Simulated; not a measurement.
System: ScF₃, space group Pm-3m (No. 221).

Structure:
```xyz
4
Lattice="3.9992 0.0000 0.0000 0.0000 3.9992 0.0000 0.0000 0.0000 3.9992" Properties=species:S:1:pos:R:3 pbc="T T T"
Sc    0.0000    0.0000    0.0000
F     1.9996    0.0000    0.0000
F     0.0000    1.9996    0.0000
F     0.0000    0.0000    1.9996
```

Calculation: infrared-active and silent optical phonons at the zone centre of an insulator with atoms at rest in the given cell, intensity summed over the level, zero macroscopic field, imaginary frequencies are negative; PAW. Level: LDA, no spin polarisation.

| setting | value |
| --- | --- |
| wave cutoff | 420 eV |
| k mesh | 6×6×6 |
| occupations | fixed |
| volume relative to the relaxed cell | 1.02 |

What does the calculation give for the infrared spectrum of the zone-centre phonons?

The strongest infrared line is at 457.2 cm⁻¹, followed by 194.9 (29 % of it).

```tsv
frequency (cm⁻¹)	degeneracy	infrared ((D/Å)²/amu)
132.5	3	0
194.9	3	12.1
457.2	3	41.7
```

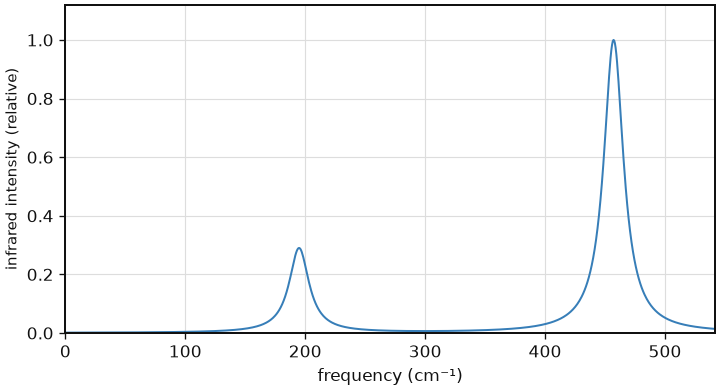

Lines are broadened by Lorentzians of 20 cm⁻¹ full width; the spectrum is scaled to its strongest line. These are zero-field (TO) frequencies; inactive modes don't show.

Cost: the LDA phonon run behind this took 59 s (wall time) on one thread of Arm Neoverse V1, with a peak memory of 0.64 GiB. Command: `dft run input.yaml --threads 1 --pin off --max-ram 3072MiB --backend cpu --events-out ev --progress --plain --runs-dir out`. The host was shared, so the time is rough. The program was a development build.
